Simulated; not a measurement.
# Single-point calculation, with input and output: Si4C4N (part 3 of 3)

The same run, continued: Si4C4N (slab, 9 atoms in the cell); DFT LDA, scalar-relativistic, plane waves, PAW, PAW set soft_1, spin-polarised; cutoff 420 eV, 9×6×1 k-mesh, Gaussian smearing of 0.05 eV, collinear spins. The structure derives from an entry of the Crystallography Open Database.

Geometry of the input (Å; fractional positions):
```
3.0563  0.0000  0.0000
0.0000  5.0163  0.0000
0.0000  0.0000  20.4250
Si 0.0000  0.9954  0.1958
C  0.0000  0.6196  0.1958
Si 0.5000  0.4954  0.2390
C  0.5000  0.1196  0.2390
Si 0.5000  0.9933  0.3292
C  0.5000  0.6245  0.3295
Si 0.0000  0.4657  0.3562
C  0.0000  0.1236  0.3635
N  0.5000  0.6236  0.4071
```

```
at 3 of the mixer's solves, the last at iteration 17, it left a direction of its history that read negative out of its fit and stepped the other way along it
WARN: the starting moments were not kept: the SCF closed with an absolute magnetisation of 1.0e-5 μB, where they sum to 3 μB in size (1 site). That is at most 0.1 of that sum. Measured as dr2_m measures the in/out step, that magnetisation stands 1.3e-11 eV from none, at or under the dr2_threshold of 1.0e-7 eV: it is no larger than a step whose dr2_m would equal this threshold. The system may hold no moment; this SCF shows only that its start led to no more than that. To try another start: raise the starting moments (crystal.atoms[].spin, magnetization.per_species, magnetization.initial_magnetization, or on a non-collinear deck that types none of these the spinor_matrix: blocks that start its atoms; where the total moment is fixed, keep their sum and leave initial_magnetization as it is; typed ones take the place of any that the run laid by itself, positive ones on a crystal's lanthanoids without a Hubbard term where scf.initial_density.shell_occupations: [] is typed) or, if the notice of its spin-set hold's release reads "site moments contracting" or "site moments show no strong build", lengthen the hold (scf.mixing.spin_hold: { on: { confirm: 4 } }). Each may lead to a state that holds a moment. A second SCF, from the converged charge density, with the starting moments and any scf.initial_density.shell_occupations laid on it anew, would have followed, and was not run: the deck does not ask for one (magnetization.retry_lost_moments is false, the default). To let it run, set magnetization.retry_lost_moments: true and run the deck again, where that key's refused combinations let it; where memory then withholds it, that run's warning says so.
WARN: The output density's exchange-correlation potential varies sharply where the density is thin. Do not read a vacuum level from v_tot or v_xc, or from such a field of the output density. On a cell that repeats whose density bears no net charge and no dipole along the vacuum's axis use v_es (v_loc + v_h of the components); under efield.dipole_correction with no amplitude use v_es + v_field, which holds any external_charges[].barrier, or the levels of the report's work_function block, which leave it out; under a non-zero efield.amplitude the vacuum is tilted and has no level; on a cell that repeats and bears such a dipole with no correction it is tilted too, and efield.dipole_correction with no amplitude gives each side of its ramp a level where efield: is served; in a cell that repeats whose density bears a net charge (total_charge, or a fill off its count) it is curved and has none; of a slab under crystal.periodic whose density bears no net charge use v_es, which has a level on each side, short of where the two are joined; of another it falls or rises all the way out and has none; of a slab beside external_charges read slab_vacuum_level instead, which it has where they leave it neutral. The grid or the basis barely resolves most such structure, and the values can differ between equally converged runs; as a rule a tighter scf.convergence.dr2_threshold does not remove it. Where the density itself ripples (under the LDA too) a higher basis.ecutwfc lessens it. The files hold the spikes' plane waves up to the density's cutoff. Files: v_tot_of_output_density and the like, and their columns of v_z.tsv (output.write_potential); v_xc_of_output_density and the like, and their columns of v_comp_z.tsv (output.write_potential_components). Measured: with its Gaussian average of σ = 0.25 Å subtracted twice, the exchange-correlation potential is over 0.1 eV at 156 of the grid points where the equally averaged density (valence and model cores) is under 1e-3 e/Å³, and 0.303 eV at the most among them, at an averaged density of 3.6e-5 e/Å³. The input density's (outcome.potential() and, of a run that writes arrays, v_tot and v_xc) is over 0.1 eV, so measured, at 155 points of its own thin density, 0.303 eV at the most. See output.write_potential in the manual, Limitations
SCF converged after 30 iterations
Magnetization: -0.0000 μB (18.5000 up, 18.5000 down)
Absolute magnetization: 0.0000 μB (∫|ρ↑−ρ↓|, with the PAW one-centre terms)
Spin contamination: 0.0000 ħ² per cell (⟨S²⟩ above its minimum at these occupations)
Per-site moments (μB) at R_I (Å): [(7.392789484390094e-7, 0.7719231606960638), (-1.9688043495768643e-6, 0.7719231606960638), (5.16917947039081e-8, 0.7719231606960638), (-2.5114875380580245e-7, 0.7719231606960638), (1.1362449945439152e-7, 0.743991673239543), (-9.23399613965655e-8, 0.6541264685803609), (-2.0885324109324234e-9, 0.7105630282513888), (-1.1031307235527585e-6, 0.7105630282513888), (6.697889632589813e-7, 0.6541264685803609)]
Free energy (F): -3773.651172 eV
Harris-Foulkes:  -3773.651172 eV  (|F-HF|=1.00e-11)
Internal energy: -3773.647102 eV  (E = F + TS)
E sigma→0 (E₀):  -3773.649137 eV
Entropy (-TS):   -0.004070 eV (-0.452 meV/atom)
Fermi energy:    -1.567132 eV
Dipole field:    D = -0.090906 V/Å  (p = -0.157317 e·Å, saw-weighted, corrected)
Work function:   Φ+ = 6.9745 eV   Φ− = 5.1177 eV
Levels:          The Fermi level and band energies are counted from a zero that moves with the ramp; work functions are not
--- Per-component energies (eV) ---
  E_band       = -300.243834
  E_kinetic    = 650.299720
  E_local      = -15197.985395  (includes V_loc(G=0)·N_el)
  E_nonlocal   = 228.351971
  E_hartree    = 7291.610607
  E_xc         = -472.656837
  E_vxc        = -502.188750  (∫ρ·V_xc dr)
  E_paw        = -2427.046329  (= ΣΔE_a)
  E_vpaw       = -61.723877  (= ΣTr[D̂ρ^β])
  E_aug_tail   = 0.000917  (compensation charges beyond the density's cutoff)
  E_efield     = 0.007151  (sawtooth field / dipole correction)
  E_vefield    = -0.219775  (∫n·V_field dr)
  E_ewald      = 6153.102396
  E_core_change = 0.668697  (= ΣΔE_core)
  E_smearing   = -0.004070  (= −TS)
  E_closure    = -0.000000  (closes the sum)
  Σ components = -3773.651172   (vs F -3773.651172, Δ=0.00e0)
--- Forces (eV/Å), atoms counted from 1 ---
  atom   1  Si     0.00000000    -1.95073107     2.07514641
  atom   2  C      0.00000000     1.15595940     1.63799678
  atom   3  Si    -0.00000000     0.32625164    -2.85451958
  atom   4  C     -0.00000000     0.43977360    -1.23482445
  atom   5  Si     0.00000000     0.06047860     0.20284490
  atom   6  C     -0.00000000     1.70527587    -1.81683730
  atom   7  Si     0.00000000     0.71110577     4.51655047
  atom   8  C     -0.00000000    -1.12835733    -0.89897093
  atom   9  N     -0.00000000    -1.31973402    -1.62707845
  max |Σ_I F_I| component: 3.08e-4 eV/Å
--- Band table (eV; the first three rows and the last of 40) ---
  k-point 0 ↑: bands = ["-19.8246", "-16.3282", "-14.2469", "-13.0417", "-11.8650", "-11.1198", "-9.1670", "-7.5751", "-7.1345", "-6.3745", "-4.6661", "-4.4000", "-3.6193", "-3.5178", "-3.3179", "-2.6819", "-2.1748", "-1.8919", "-1.3941", "-0.6720", "-0.0018", "2.1358", "2.6175", "2.9146", "3.3729", "4.5575", "4.6793", "4.8840", "4.9341"]
  k-point 1 ↑: bands = ["-19.7882", "-16.2594", "-14.4482", "-13.3871", "-12.0936", "-10.4182", "-8.8044", "-7.3904", "-7.0970", "-6.6020", "-4.6542", "-4.3750", "-3.9392", "-3.5659", "-3.3417", "-2.9213", "-2.3334", "-1.7379", "-1.3968", "-0.6389", "0.1041", "2.1098", "2.4921", "2.9161", "3.4716", "4.4217", "4.7845", "5.0877", "5.2581"]
  k-point 2 ↑: bands = ["-19.7112", "-16.1160", "-14.7689", "-13.9311", "-12.3471", "-9.0755", "-8.3937", "-7.0607", "-7.0165", "-6.4912", "-5.5209", "-4.3746", "-4.3582", "-3.7019", "-3.5505", "-2.7417", "-2.7024", "-1.6824", "-1.4002", "-0.6604", "0.3217", "2.1064", "2.4548", "2.9484", "3.6570", "4.2016", "4.6343", "5.2364", "5.4103"]
  k-point 19 ↓: bands = ["-18.6119", "-13.8568", "-13.1147", "-12.7749", "-11.9781", "-11.3980", "-10.4504", "-9.5641", "-8.7560", "-6.1047", "-5.8025", "-5.6131", "-5.5108", "-4.9730", "-4.2740", "-4.1953", "-2.5607", "-2.0798", "-1.7810", "-0.9628", "0.8656", "1.9196", "2.1817", "2.5782", "3.0450", "3.9595", "4.9605", "5.8034", "6.3457"]
--- Löwdin populations: 9 sites ---
  site symbol       q [e]    m [muB]
     0     Si      3.1093     0.0000
     1      C      4.8097    -0.0000
     2     Si      3.0218     0.0000
     3      C      4.8860    -0.0000
     4     Si      2.9243     0.0000
     5      C      4.7159    -0.0000
     6     Si      2.7790     0.0000
     7      C      4.7946    -0.0000
     8      N      5.4210     0.0000
  spilling = 0.014548 (of n_electrons = 37.000000)
```

File populations.tsv
```
# site	symbol	l	j	q_up	q_dn
# orbitals = lowdin
# n_electrons = 37.000000
# spilling = 0.014548
0	Si	0_3S	-	0.550388	0.550387
0	Si	1_3P	-	1.004270	1.004267
1	C	0_2S	-	0.612716	0.612717
1	C	1_2P	-	1.792154	1.792157
2	Si	0_3S	-	0.485574	0.485574
2	Si	1_3P	-	1.025332	1.025332
3	C	0_2S	-	0.593815	0.593815
3	C	1_2P	-	1.849205	1.849205
4	Si	0_3S	-	0.462764	0.462764
4	Si	1_3P	-	0.999401	0.999401
5	C	0_2S	-	0.551204	0.551204
5	C	1_2P	-	1.806753	1.806753
6	Si	0_3S	-	0.424730	0.424730
6	Si	1_3P	-	0.964774	0.964774
7	C	0_2S	-	0.587370	0.587370
7	C	1_2P	-	1.809910	1.809912
8	N	0_2S	-	0.844429	0.844429
8	N	1_2P	-	1.866067	1.866066
```

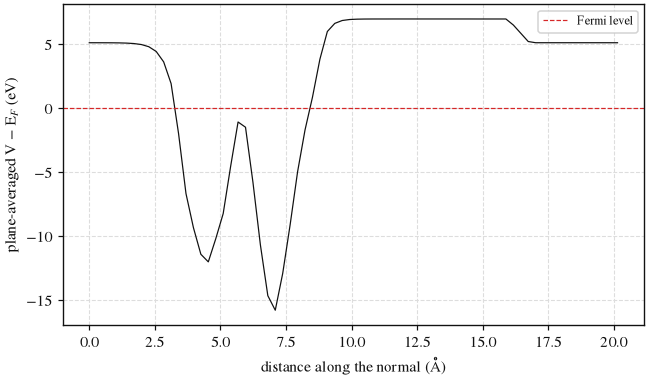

*Plane average of the electrostatic potential energy of an electron across the cell, from the Fermi level.*

The vacuum level lies 6.97 eV above the Fermi level on the upper side and 5.12 eV on the lower.

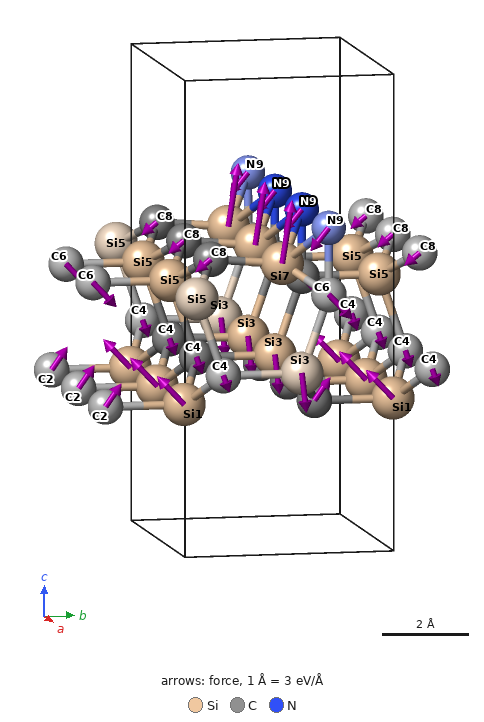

*Forces on the atoms as pink arrows (ball-and-stick view of the 2 × 1 repeat of the cell, with the vacuum cut short, seen slightly off an axis; neighbours outside the cell are drawn fainter; atoms are numbered from 1 in the order of the input); the smallest are left out.*

The largest act on Si7 (4.57 eV/Å); Si3 (2.87 eV/Å); Si1 (2.85 eV/Å); C6 (2.49 eV/Å), among others. The geometry is not a stationary point of this energy.

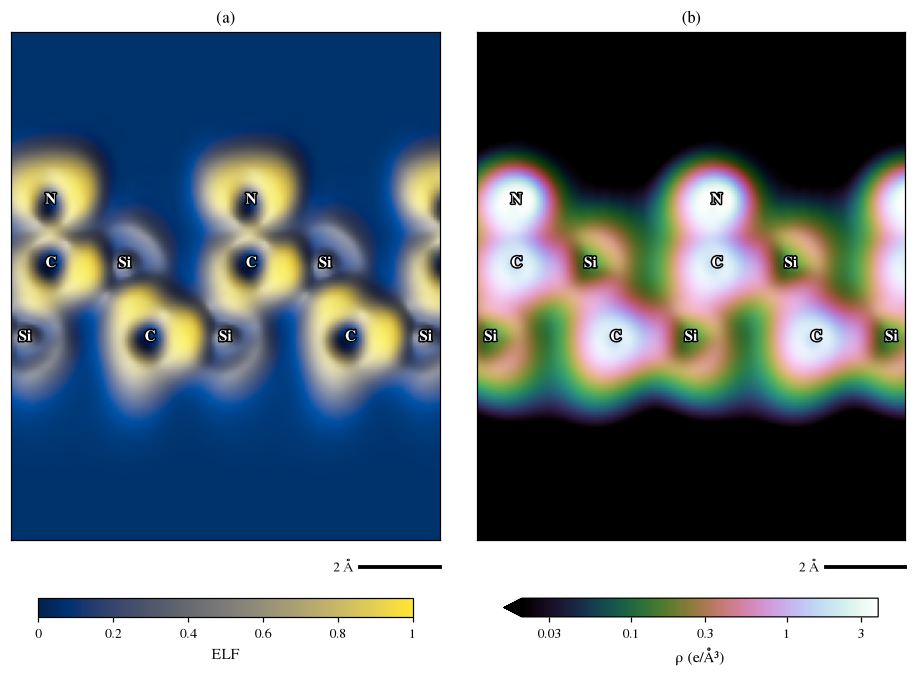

*(a) ELF; (b) valence pseudo-density on the (100) plane of the calculation cell, a cut from vacuum to vacuum.*

The section cuts through Si, C and N sites. C–N (1.59 Å): ρ at the midpoint is about 1.3 e/Å³; the ELF peaks at about 0.70 between the atoms, which marks a covalent bond. Si–C (1.85 Å): the density is about 0.92 e/Å³ at the midpoint; the ELF peaks at about 0.95 between the atoms, which marks a covalent bond. Si–C (1.95 Å): ρ at the midpoint is about 0.75 e/Å³; the ELF peaks at about 0.90 between the atoms (localised, shared-pair bonding). The density dies away to nearly zero in the vacuum. In a PAW calculation such maps are meaningful between the atoms, not at the nuclei.

Key numbers

- outcome: converged
- electrons treated: 37
- free energy: −3773.6512 eV
- work function, top face: 6.97 eV
- work function, bottom face: 5.12 eV
- Fermi energy: −1.567 eV
- gap on the k-point mesh: none (metallic)
- net moment of the cell: 0.00 μB
- integrated absolute moment: 0.00 μB
- work function (upper face): 6.97 eV
- largest force (length of the vector): 4.572 eV/Å
- wall time: 82 s
- peak memory: 0.64 GiB

Warnings of the run: the PAW datasets were made with another functional; starting moments were lost or changed; the exchange-correlation potential is rough where the density is thin.

Hardware: one thread of Intel Xeon Platinum 8488C (Sapphire Rapids). The host was shared with other jobs. The program was a development build.
